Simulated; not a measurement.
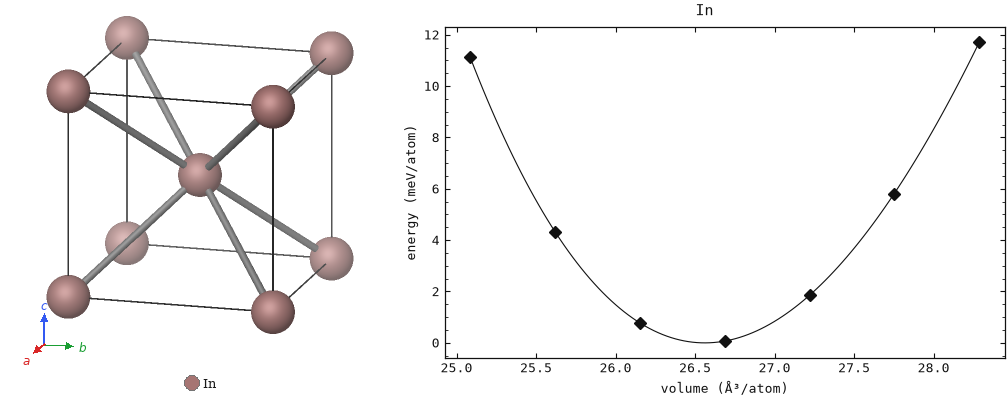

The figure shows the energy against volume for In, space group Im-3m (No. 229). The conventional cell is drawn beside the plot.

Cell as given: a = 3.261 Å, b = 3.261 Å, c = 3.261 Å, α = 109.47°, β = 109.47°, γ = 109.47°; 1 atom.

Method: plane-wave DFT, no spin polarisation; energies at scaled volumes of the given cell, shape and fractions fixed, counted from the fit's minimum, third-order Birch-Murnaghan fit. Level: r2SCAN.

k mesh 10×10×10; occupations Fermi–Dirac; smearing width 0.05 eV; potentials built-in PAW; wave cutoff 500 eV; density cutoff 2000 eV.

This calculation gives: equilibrium volume 26.56 Å³/atom and bulk modulus 38.4 GPa.

Now the level changes from r2SCAN to PBEsol. The second calculation uses wave cutoff 420.0 eV. What happens?

The equilibrium volume falls from 26.56 to 25.77 Å³/atom (−3.0 %) and the bulk modulus rises from 38.4 to 41.7 GPa (+8.6 %).

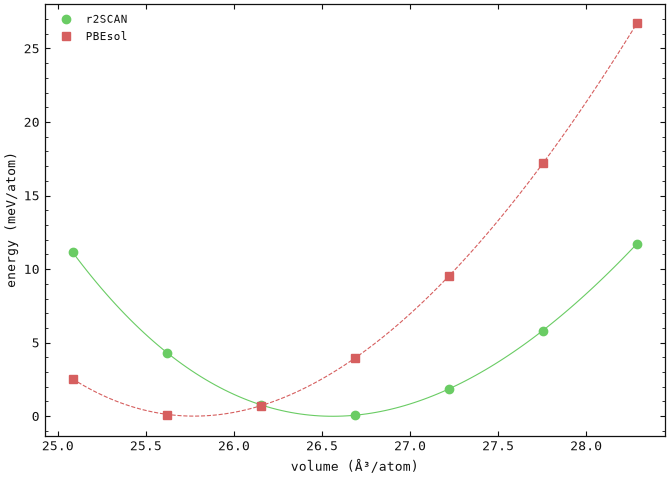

The two results together.

V0 and the bulk modulus come from third-order Birch–Murnaghan fits.

Wall times: PBEsol single point (7 runs), 2.1 to 3.3 s each; r2SCAN single point (7 runs), 3.2 to 4.6 s each; PBEsol equation of state, 18 s; r2SCAN equation of state, 28 s. They ran on 2 threads of AMD EPYC (Zen 3). This isn't a like-for-like benchmark. The hosts were shared, and the program was a development build.
